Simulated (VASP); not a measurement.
**Run report: EuO, geometry relaxation (part 1 of 4)**

System: EuO (Fm-3m, 4 atoms in the cell).
Method: Kohn-Sham DFT of a periodic cell, PBE, VASP PAW PBE potentials, recommended, spin-polarised (VASP 6.6.1).

The structure derives from an entry of the Crystallography Open Database.

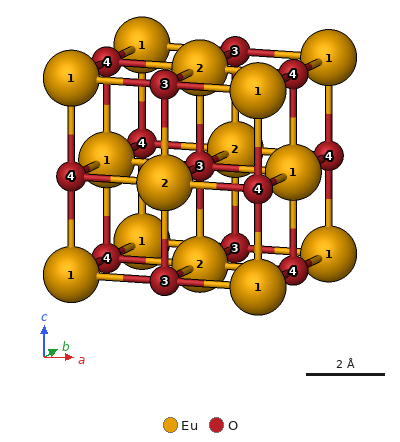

**Figure 1.** The input geometry (ball-and-stick view of the cell 2 times as large as that of the calculation, set on its symmetry axes, seen slightly off an axis; atoms are numbered from 1 in the order of the input). Near neighbours in the crystal (not all of them lie inside the picture): Eu has 6 O at 2.57 Å; O has 6 Eu at 2.57 Å.

## INCAR
```
PREC = Accurate
ENCUT = 600
EDIFF = 1E-6
ISMEAR = 1
SIGMA = 0.1
LREAL = F
LASPH = T
NELM = 150
ALGO = Normal
ISIF = 3
LWAVE = F
LCHARG = F
ISPIN = 2
MAGMOM = 7 -7 0 0
LORBIT = 11
LMAXMIX = 6
GGA = PE
IBRION = 2
NSW = 90
EDIFFG = -0.01
AMIX = 0.2
BMIX = 1E-4
AMIX_MAG = 0.8
BMIX_MAG = 1E-4
KPAR = 2
```

## KPOINTS
```
regular mesh
0
Gamma
  10 10 8
```

## POSCAR
```
EuO
1.0
    0.0000000000      2.5719500000     -2.5719500000
    0.0000000000      2.5719500000      2.5719500000
    5.1439000000      0.0000000000      0.0000000000
Eu O
2 2
Direct
    0.0000000000      0.0000000000      0.0000000000
    0.5000000000      0.5000000000      0.5000000000
    0.0000000000      0.0000000000      0.5000000000
    0.5000000000      0.5000000000      0.0000000000
```

Machine: 2 threads of Intel Xeon (Emerald Rapids), 450 GiB of memory available, shared host.

Run as:
```bash
cat potpaw_PBE.64/Eu/POTCAR potpaw_PBE.64/O/POTCAR > POTCAR
mpirun -np 2 vasp_std > vasp.out
```

## OSZICAR
```
N       E                     dE             d eps       ncg     rms          rms(c)
DAV:   1     0.425052261165E+03    0.42505E+03   -0.18848E+04 14602   0.862E+03
DAV:   2     0.911181662404E+02   -0.33393E+03   -0.31565E+03 16957   0.560E+02
DAV:   3    -0.229785568039E+02   -0.11410E+03   -0.11051E+03 21053   0.447E+02
DAV:   4    -0.390691461235E+02   -0.16091E+02   -0.15980E+02 21456   0.157E+02
DAV:   5    -0.414270715520E+02   -0.23579E+01   -0.23473E+01 22247   0.406E+01    0.496E+01
DAV:   6    -0.440222286072E+02   -0.25952E+01   -0.14885E+01 22149   0.507E+01    0.371E+01
DAV:   7    -0.439262952321E+02    0.95933E-01   -0.56101E+00 21544   0.285E+01    0.277E+01
DAV:   8    -0.439651766812E+02   -0.38881E-01   -0.52930E-01 22416   0.882E+00    0.206E+01
DAV:   9    -0.439518533416E+02    0.13323E-01   -0.13326E-01 21616   0.517E+00    0.149E+01
DAV:  10    -0.439454997516E+02    0.63536E-02   -0.10894E-01 21304   0.585E+00    0.452E+00
DAV:  11    -0.439463652785E+02   -0.86553E-03   -0.25706E-02 22040   0.205E+00    0.203E+00
DAV:  12    -0.439470308609E+02   -0.66558E-03   -0.12217E-02 21240   0.107E+00    0.986E-01
DAV:  13    -0.439474211434E+02   -0.39028E-03   -0.35488E-03 21280   0.492E-01    0.811E-01
DAV:  14    -0.439474798029E+02   -0.58660E-04   -0.13138E-03 20088   0.342E-01    0.575E-01
DAV:  15    -0.439474574414E+02    0.22362E-04   -0.52223E-04 21784   0.328E-01    0.348E-01
DAV:  16    -0.439474705414E+02   -0.13100E-04   -0.19979E-04 20912   0.289E-01    0.177E-01
DAV:  17    -0.439474730706E+02   -0.25292E-05   -0.12247E-04 21800   0.155E-01    0.828E-02
DAV:  18    -0.439474717165E+02    0.13541E-05   -0.40593E-05 20400   0.118E-01    0.604E-02
DAV:  19    -0.439474743272E+02   -0.26107E-05   -0.17086E-05 15405   0.733E-02    0.450E-02
DAV:  20    -0.439474749203E+02   -0.59309E-06   -0.10965E-05 13328   0.531E-02    0.271E-02
DAV:  21    -0.439474748029E+02    0.11736E-06   -0.27290E-06  9269   0.457E-02
   1 F= -.43947475E+02 E0= -.43954363E+02  d E =-.439475E+02  mag=     0.0000
       N       E                     dE             d eps       ncg     rms          rms(c)
DAV:   1    -0.580846683904E+02   -0.14137E+02   -0.93789E+01 21220   0.135E+02    0.243E+02
DAV:   2    -0.474746081988E+02    0.10610E+02   -0.31667E+02 18612   0.394E+02    0.251E+02
DAV:   3    -0.453120328830E+02    0.21626E+01   -0.34818E+01 20261   0.205E+02    0.767E+01
DAV:   4    -0.445611187163E+02    0.75091E+00   -0.13358E+01 21228   0.100E+02    0.927E+01
DAV:   5    -0.446232400701E+02   -0.62121E-01   -0.26958E+00 22271   0.135E+01    0.745E+01
DAV:   6    -0.443566307879E+02    0.26661E+00   -0.71173E-01 21170   0.146E+01    0.355E+01
DAV:   7    -0.442004173468E+02    0.15621E+00   -0.19861E-01 22584   0.956E+00    0.293E+01
DAV:   8    -0.440356065461E+02    0.16481E+00   -0.41184E-01 21833   0.126E+01    0.227E+01
DAV:   9    -0.439954028420E+02    0.40204E-01   -0.31389E-01 22437   0.823E+00    0.184E+01
DAV:  10    -0.440019326221E+02   -0.65298E-02   -0.15478E-01 22301   0.352E+00    0.139E+01
DAV:  11    -0.440010254103E+02    0.90721E-03   -0.13175E-02 22128   0.925E-01    0.127E+01
DAV:  12    -0.440034263981E+02   -0.24010E-02   -0.36580E-03 21989   0.665E-01    0.125E+01
DAV:  13    -0.440042448381E+02   -0.81844E-03   -0.42094E-02 19616   0.414E+00    0.947E+00
DAV:  14    -0.440037551402E+02    0.48970E-03   -0.39178E-02 22160   0.233E+00    0.314E+00
DAV:  15    -0.440036318121E+02    0.12333E-03   -0.46144E-03 21432   0.766E-01    0.248E+00
DAV:  16    -0.440037675456E+02   -0.13573E-03   -0.40456E-03 21864   0.921E-01    0.771E-01
DAV:  17    -0.440038684241E+02   -0.10088E-03   -0.11776E-03 21368   0.363E-01    0.582E-01
DAV:  18    -0.440037687098E+02    0.99714E-04   -0.33288E-04 21773   0.381E-01    0.422E-01
DAV:  19    -0.440037535923E+02    0.15117E-04   -0.15885E-04 22456   0.192E-01    0.402E-01
DAV:  20    -0.440037946708E+02   -0.41078E-04   -0.97845E-05 21554   0.180E-01    0.311E-01
DAV:  21    -0.440037638852E+02    0.30786E-04   -0.86138E-05 21224   0.197E-01    0.170E-01
DAV:  22    -0.440037608235E+02    0.30617E-05   -0.62439E-05 21792   0.838E-02    0.138E-01
DAV:  23    -0.440037630663E+02   -0.22428E-05   -0.11381E-05 17616   0.271E-02    0.139E-01
DAV:  24    -0.440037621694E+02    0.89682E-06   -0.13151E-06  9162   0.338E-02
   2 F= -.44003762E+02 E0= -.44009997E+02  d E =-.562874E-01  mag=     0.0000
       N       E                     dE             d eps       ncg     rms          rms(c)
DAV:   1    -0.445458966957E+02   -0.54213E+00   -0.45988E+00 20599   0.333E+01    0.110E+01
DAV:   2    -0.439882108515E+02    0.55769E+00   -0.27745E+00 16761   0.361E+01    0.559E+00
DAV:   3    -0.440133118420E+02   -0.25101E-01   -0.15785E-01 22296   0.597E+00    0.291E+00
DAV:   4    -0.440145592531E+02   -0.12474E-02   -0.45712E-02 21499   0.366E+00    0.123E+00
DAV:   5    -0.440119757826E+02    0.25835E-02   -0.18486E-02 21354   0.133E+00    0.876E-01
DAV:   6    -0.440110965457E+02    0.87924E-03   -0.36304E-03 21042   0.754E-01    0.757E-01
DAV:   7    -0.440101638585E+02    0.93269E-03   -0.34160E-03 20958   0.456E-01    0.609E-01
DAV:   8    -0.440102941047E+02   -0.13025E-03   -0.30061E-03 21415   0.529E-01    0.482E-01
DAV:   9    -0.440103728615E+02   -0.78757E-04   -0.71860E-04 18269   0.521E-01    0.310E-01
DAV:  10    -0.440105205424E+02   -0.14768E-03   -0.42382E-04 21723   0.287E-01    0.134E-01
DAV:  11    -0.440105661350E+02   -0.45593E-04   -0.16765E-04 20807   0.139E-01    0.793E-02
DAV:  12    -0.440105699469E+02   -0.38119E-05   -0.43049E-05 21189   0.102E-01    0.424E-02
DAV:  13    -0.440105673557E+02    0.25912E-05   -0.73685E-06 14980   0.489E-02    0.346E-02
DAV:  14    -0.440105677232E+02   -0.36743E-06   -0.22637E-06 10205   0.382E-02
   3 F= -.44010568E+02 E0= -.44016943E+02  d E =-.630929E-01  mag=     0.0000
       N       E                     dE             d eps       ncg     rms          rms(c)
DAV:   1    -0.440129867239E+02   -0.24194E-02   -0.20231E-02 20580   0.210E+00    0.770E-01
DAV:   2    -0.440104896184E+02    0.24971E-02   -0.21665E-02 16226   0.291E+00    0.385E-01
DAV:   3    -0.440105631378E+02   -0.73519E-04   -0.11592E-03 21294   0.805E-01    0.163E-01
DAV:   4    -0.440105549787E+02    0.81591E-05   -0.34504E-04 21509   0.274E-01    0.848E-02
DAV:   5    -0.440105460082E+02    0.89704E-05   -0.72226E-05 21260   0.107E-01    0.696E-02
DAV:   6    -0.440105414964E+02    0.45118E-05   -0.12780E-05 15863   0.684E-02    0.473E-02
DAV:   7    -0.440105359862E+02    0.55102E-05   -0.18243E-05 19626   0.342E-02    0.491E-02
DAV:   8    -0.440105360852E+02   -0.98987E-07   -0.13551E-05 16683   0.321E-02    0.318E-02
DAV:   9    -0.440105371159E+02   -0.10308E-05   -0.70015E-06 14132   0.411E-02    0.221E-02
DAV:  10    -0.440105372148E+02   -0.98860E-07   -0.28496E-06  9944   0.263E-02
   4 F= -.44010537E+02 E0= -.44016912E+02  d E =-.630624E-01  mag=     0.0000
       N       E                     dE             d eps       ncg     rms          rms(c)
DAV:   1    -0.440265000318E+02   -0.15963E-01   -0.19994E-01 21014   0.177E+01    0.195E+00
DAV:   2    -0.440113378695E+02    0.15162E-01   -0.11437E-01 18739   0.723E+00    0.892E-01
DAV:   3    -0.440115851757E+02   -0.24731E-03   -0.67401E-03 21256   0.189E+00    0.496E-01
DAV:   4    -0.440111767828E+02    0.40839E-03   -0.14851E-03 22251   0.924E-01    0.281E-01
DAV:   5    -0.440109338243E+02    0.24296E-03   -0.57429E-04 20992   0.620E-01    0.198E-01
DAV:   6    -0.440108406561E+02    0.93168E-04   -0.28807E-04 21995   0.357E-01    0.142E-01
DAV:   7    -0.440107703029E+02    0.70353E-04   -0.12871E-04 21975   0.272E-01    0.121E-01
DAV:   8    -0.440107664751E+02    0.38278E-05   -0.62100E-05 22389   0.196E-01    0.974E-02
DAV:   9    -0.440107620283E+02    0.44468E-05   -0.36178E-05 21097   0.165E-01    0.616E-02
DAV:  10    -0.440107617802E+02    0.24813E-06   -0.39727E-05 21439   0.199E-01    0.246E-02
DAV:  11    -0.440107652293E+02   -0.34491E-05   -0.12872E-05 19226   0.451E-02    0.264E-02
DAV:  12    -0.440107653273E+02   -0.98034E-07   -0.16197E-06  9615   0.210E-02
   5 F= -.44010765E+02 E0= -.44017203E+02  d E =-.228113E-03  mag=    -0.0000
       N       E                     dE             d eps       ncg     rms          rms(c)
DAV:   1    -0.440116021735E+02   -0.83694E-03   -0.10261E-02 21091   0.401E+00    0.483E-01
DAV:   2    -0.440108107074E+02    0.79147E-03   -0.63921E-03 18745   0.170E+00    0.223E-01
DAV:   3    -0.440108164583E+02   -0.57508E-05   -0.37608E-04 21221   0.464E-01    0.126E-01
DAV:   4    -0.440107923388E+02    0.24119E-04   -0.81579E-05 22223   0.219E-01    0.781E-02
DAV:   5    -0.440107785888E+02    0.13750E-04   -0.26805E-05 19092   0.142E-01    0.551E-02
DAV:   6    -0.440107708194E+02    0.77694E-05   -0.17019E-05 16865   0.106E-01    0.381E-02
DAV:   7    -0.440107662342E+02    0.45852E-05   -0.12056E-05 16001   0.863E-02    0.246E-02
DAV:   8    -0.440107670361E+02   -0.80190E-06   -0.56359E-06 11108   0.528E-02
   6 F= -.44010767E+02 E0= -.44017209E+02  d E =-.229821E-03  mag=    -0.0000
       N       E                     dE             d eps       ncg     rms          rms(c)
DAV:   1    -0.440107734046E+02   -0.71704E-05   -0.96905E-05 20818   0.397E-01    0.417E-02
DAV:   2    -0.440107657235E+02    0.76812E-05   -0.57945E-05 17096   0.164E-01    0.231E-02
DAV:   3    -0.440107659685E+02   -0.24505E-06   -0.24199E-06  9461   0.480E-02
   7 F= -.44010766E+02 E0= -.44017222E+02  d E =-.228754E-03  mag=     0.0000
       N       E                     dE             d eps       ncg     rms          rms(c)
DAV:   1    -0.440129765317E+02   -0.22108E-02   -0.28432E-02 21006   0.666E+00    0.813E-01
DAV:   2    -0.440107860384E+02    0.21905E-02   -0.17918E-02 18669   0.284E+00    0.374E-01
DAV:   3    -0.440108150615E+02   -0.29023E-04   -0.10704E-03 21184   0.777E-01    0.203E-01
DAV:   4    -0.440107558399E+02    0.59222E-04   -0.23784E-04 22344   0.359E-01    0.115E-01
DAV:   5    -0.440107222874E+02    0.33552E-04   -0.94929E-05 21872   0.227E-01    0.883E-02
DAV:   6    -0.440107092928E+02    0.12995E-04   -0.32467E-05 19528   0.121E-01    0.643E-02
DAV:   7    -0.440106969285E+02    0.12364E-04   -0.22380E-05 21047   0.112E-01    0.559E-02
DAV:   8    -0.440106947022E+02    0.22263E-05   -0.13597E-05 19133   0.110E-01    0.381E-02
DAV:   9    -0.440106945876E+02    0.11458E-06   -0.10595E-05 16528   0.949E-02    0.179E-02
DAV:  10    -0.440106946152E+02   -0.27585E-07   -0.66174E-06 11194   0.678E-02
   8 F= -.44010695E+02 E0= -.44017121E+02  d E =-.157400E-03  mag=     0.0000
       N       E                     dE             d eps       ncg     rms          rms(c)
DAV:   1    -0.440123955916E+02   -0.17010E-02   -0.20462E-02 21134   0.564E+00    0.656E-01
DAV:   2    -0.440108313666E+02    0.15642E-02   -0.12215E-02 18726   0.235E+00    0.298E-01
DAV:   3    -0.440108491102E+02   -0.17744E-04   -0.72830E-04 21129   0.633E-01    0.166E-01
DAV:   4    -0.440108046215E+02    0.44489E-04   -0.15671E-04 22267   0.301E-01    0.982E-02
DAV:   5    -0.440107797422E+02    0.24879E-04   -0.58698E-05 20649   0.195E-01    0.696E-02
DAV:   6    -0.440107690393E+02    0.10703E-04   -0.26203E-05 18241   0.123E-01    0.487E-02
DAV:   7    -0.440107611496E+02    0.78897E-05   -0.18920E-05 19450   0.995E-02    0.418E-02
DAV:   8    -0.440107607290E+02    0.42065E-06   -0.52378E-06 12099   0.716E-02
   9 F= -.44010761E+02 E0= -.44017190E+02  d E =-.223514E-03  mag=    -0.0000
       N       E                     dE             d eps       ncg     rms          rms(c)
DAV:   1    -0.440107931426E+02   -0.31993E-04   -0.33759E-04 20722   0.728E-01    0.818E-02
DAV:   2    -0.440107653926E+02    0.27750E-04   -0.20376E-04 18900   0.306E-01    0.410E-02
DAV:   3    -0.440107655029E+02   -0.11029E-06   -0.12162E-05 15942   0.870E-02    0.268E-02
DAV:   4    -0.440107650173E+02    0.48554E-06   -0.41854E-06 11094   0.453E-02
  10 F= -.44010765E+02 E0= -.44017177E+02  d E =-.227803E-03  mag=     0.0000
       N       E                     dE             d eps       ncg     rms          rms(c)
DAV:   1    -0.440114060085E+02   -0.64051E-03   -0.24297E-02 18966   0.830E+00    0.411E-01
DAV:   2    -0.440111937065E+02    0.21230E-03   -0.33140E-03 21313   0.121E+00    0.230E-01
DAV:   3    -0.440110207587E+02    0.17295E-03   -0.21830E-04 21685   0.409E-01    0.186E-01
DAV:   4    -0.440109107721E+02    0.10999E-03   -0.84274E-05 22040   0.379E-01    0.109E-01
DAV:   5    -0.440108419666E+02    0.68806E-04   -0.76111E-05 19541   0.450E-01    0.605E-02
DAV:   6    -0.440108163625E+02    0.25604E-04   -0.74318E-05 22360   0.223E-01    0.407E-02
DAV:   7    -0.440108162310E+02    0.13143E-06   -0.13436E-05 16686   0.660E-02    0.336E-02
DAV:   8    -0.440108176620E+02   -0.14310E-05   -0.48790E-06 11826   0.359E-02    0.290E-02
DAV:   9    -0.440108187812E+02   -0.11192E-05   -0.17918E-06  9608   0.291E-02    0.259E-02
DAV:  10    -0.440108191054E+02   -0.32422E-06   -0.13486E-06  8382   0.468E-02
  11 F= -.44010819E+02 E0= -.44017290E+02  d E =-.540881E-04  mag=     0.0000
```

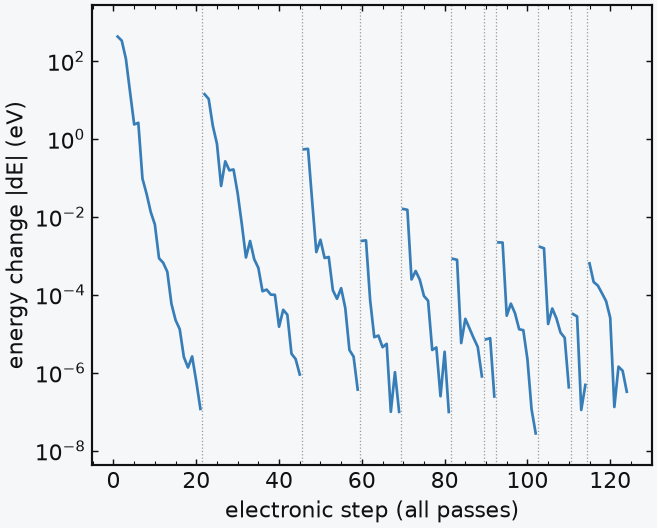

**Figure 2.** Convergence of the self-consistent field: energy change |dE| against the electronic step. Each stretch between dotted lines is the SCF of one geometry step of a relaxation. The 11 ionic steps take 3 to 24 electronic steps each.

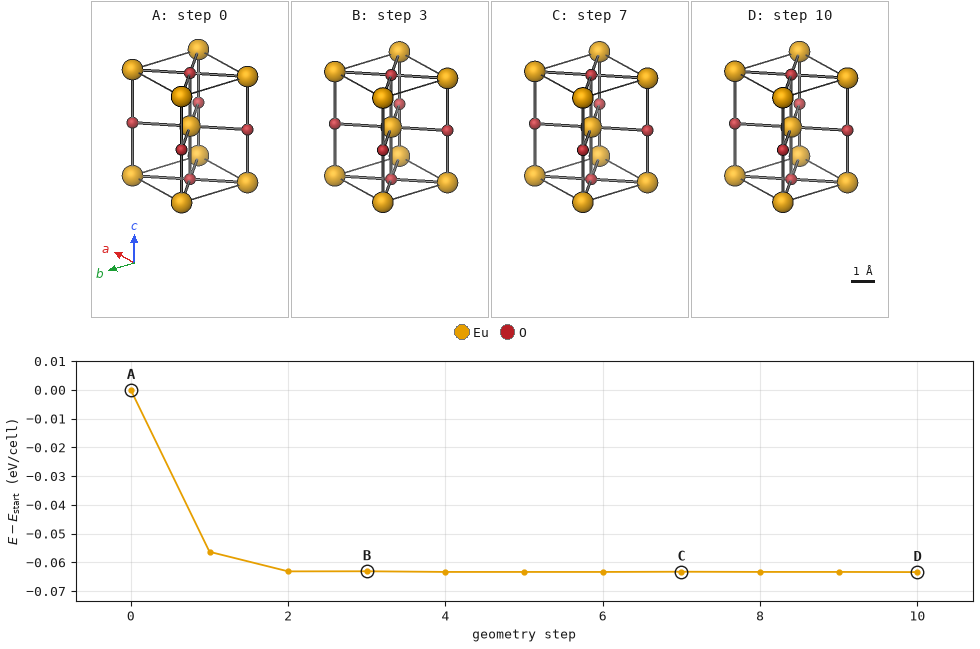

**Figure 3.** Frames of the relaxation (ball-and-stick view of the cell of the calculation, seen at an oblique angle) above the curves, on which the letters mark them (steps are counted from 0).

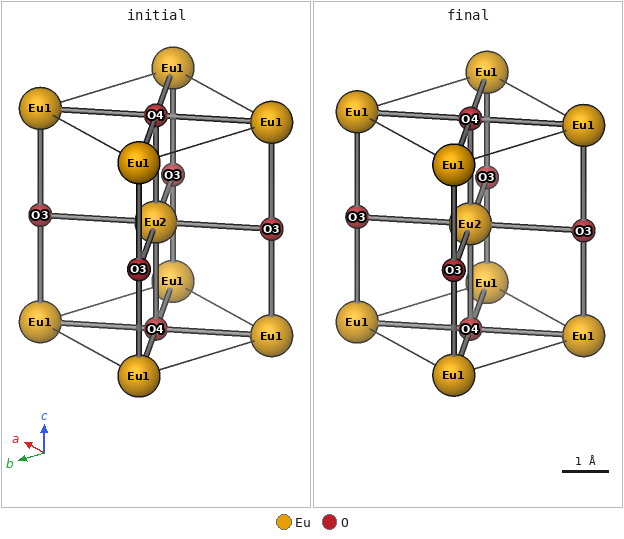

**Figure 4.** Before (left) and after (right) the relaxation, at one scale (ball-and-stick view of the cell of the calculation, seen at an oblique angle). The atoms keep their places relative to the cell (all moves are under 0.005 Å). Cell: a = b 3.637 → 3.560 Å (−2.1 %), c 5.144 → 5.069 Å (−1.4 %). Volume −5.6 %. Among the contacts that change: Eu1–O4 2.572 → 2.518 Å, Eu1–O3 2.572 → 2.535 Å. The space group (tolerance 0.01 Å) goes from Fm-3m (No. 225) to I4/mmm (No. 139). After 10 geometry steps the energy has fallen by 63.3 meV per cell of the calculation. All forces vanish by symmetry, so only the cell relaxes. (Atoms are counted from 1 in the order of the input.)

## Parts of OUTCAR
```
PREC = Accurate
   ENCUT = 600
   EDIFF = 1E-6
   ISMEAR = 1
   LREAL = F
   LASPH = T
   NELM = 150
   ISIF = 3
   ISPIN = 2
   LORBIT = 11
   GGA = PE
   IBRION = 2
   NSW = 90
   EDIFFG = -0.01
   AMIX = 0.2
   AMIX_MAG = 0.8

 ion  position               nearest neighbor table
   1  0.000  0.000  0.000-   3 2.57   4 2.57   3 2.57   4 2.57   4 2.57   4 2.57
   2  0.500  0.500  0.500-   3 2.57   4 2.57   4 2.57   3 2.57   3 2.57   3 2.57
   3  0.000  0.000  0.500-   1 2.57   2 2.57   1 2.57   2 2.57   2 2.57   2 2.57
   4  0.500  0.500  0.000-   1 2.57   2 2.57   2 2.57   1 2.57   1 2.57   1 2.57

  LATTYP: Found a simple tetragonal cell.
 ALAT       =     3.6372865717
 C/A-ratio  =     1.4142135624

  Lattice vectors:

 A1 = (   0.0000000000,   2.5719500000,  -2.5719500000)
 A2 = (   0.0000000000,   2.5719500000,   2.5719500000)
 A3 = (   5.1439000000,   0.0000000000,   0.0000000000)

Analysis of symmetry for initial positions (statically):
=====================================================================
 Subroutine PRICEL returns following result:

  LATTYP: Found a face centered cubic cell.
 ALAT       =     5.1439000000

  Lattice vectors:

 A1 = (  -2.5719500000,  -2.5719500000,   0.0000000000)
 A2 = (  -2.5719500000,   0.0000000000,  -2.5719500000)
 A3 = (  -0.0000000000,  -2.5719500000,  -2.5719500000)

   2 primitive cells build up your supercell.

 Routine SETGRP: Setting up the symmetry group for a
 simple tetragonal supercell.

 Subroutine GETGRP returns: Found 16 space group operations
 (whereof 16 operations were pure point group operations)
 out of a pool of 16 trial point group operations.

The static configuration has the point symmetry D_4h.

Analysis of symmetry for dynamics (positions and initial velocities):
=====================================================================
 Subroutine PRICEL returns following result:

  LATTYP: Found a face centered cubic cell.
 ALAT       =     5.1439000000

  Lattice vectors:

 A1 = (  -2.5719500000,  -2.5719500000,   0.0000000000)
 A2 = (  -2.5719500000,   0.0000000000,  -2.5719500000)
 A3 = (  -0.0000000000,  -2.5719500000,  -2.5719500000)

   2 primitive cells build up your supercell.

 Routine SETGRP: Setting up the symmetry group for a
 simple tetragonal supercell.

 Subroutine GETGRP returns: Found 16 space group operations
 (whereof 16 operations were pure point group operations)
 out of a pool of 16 trial point group operations.

The dynamic configuration has the point symmetry D_4h.

Analysis of structural, dynamic, and magnetic symmetry:
=====================================================================
 Subroutine PRICEL returns following result:

  LATTYP: Found a face centered cubic cell.
 ALAT       =     5.1439000000

  Lattice vectors:
```

The PBE cell relaxation behind this (4 atoms in its input) took 28 min on 2 MPI ranks of Intel Xeon Platinum 8559C (Emerald Rapids). The machine was shared with other jobs.
